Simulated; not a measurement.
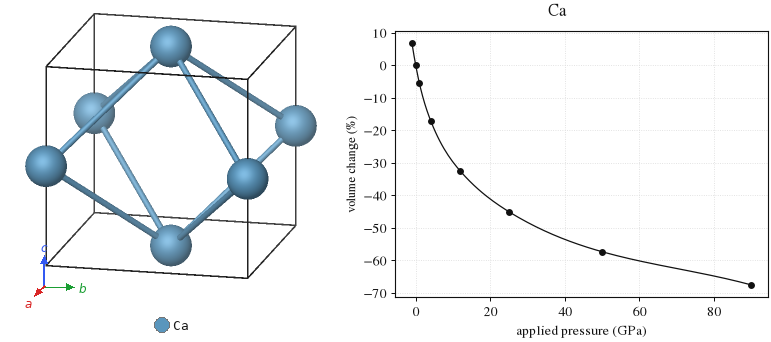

Method: volume, enthalpy and cell of a crystal along a series of hydrostatic pressures at zero temperature, keeping its symmetry; changes are against the given cell; the k mesh follows the cell and the gap; plane waves with PAW datasets, Γ-centred k mesh. Level: PBE, no spin polarisation.

- wave cutoff: 420 eV
- occupations: Gaussian
- k mesh at zero pressure: 14×14×14
- smearing width at zero pressure: 0.1 eV

Cell as given: a = 3.797 Å, b = 3.797 Å, c = 3.797 Å, α = 109.34°, β = 109.34°, γ = 109.74°; 1 atom.

Figure. Volume change against applied pressure for Ca, space group I4/mmm (No. 139). The conventional cell is drawn beside the plot.

The volume change falls from 6.72 % at applied pressure −1 GPa to −67.55 % at 90 GPa. The solid is metallic at every point.

Keep in mind: far from the equilibrium volume.

Run times: 8 timed runs behind this took 5.8 to 22 s of wall time each (median 18 s), on 1 to 4 threads of Arm Neoverse V1 (where recorded). Among them: PBE cell relaxation, 5.8 s on 4 threads. Some hosts were shared with other jobs. The program was a development build.
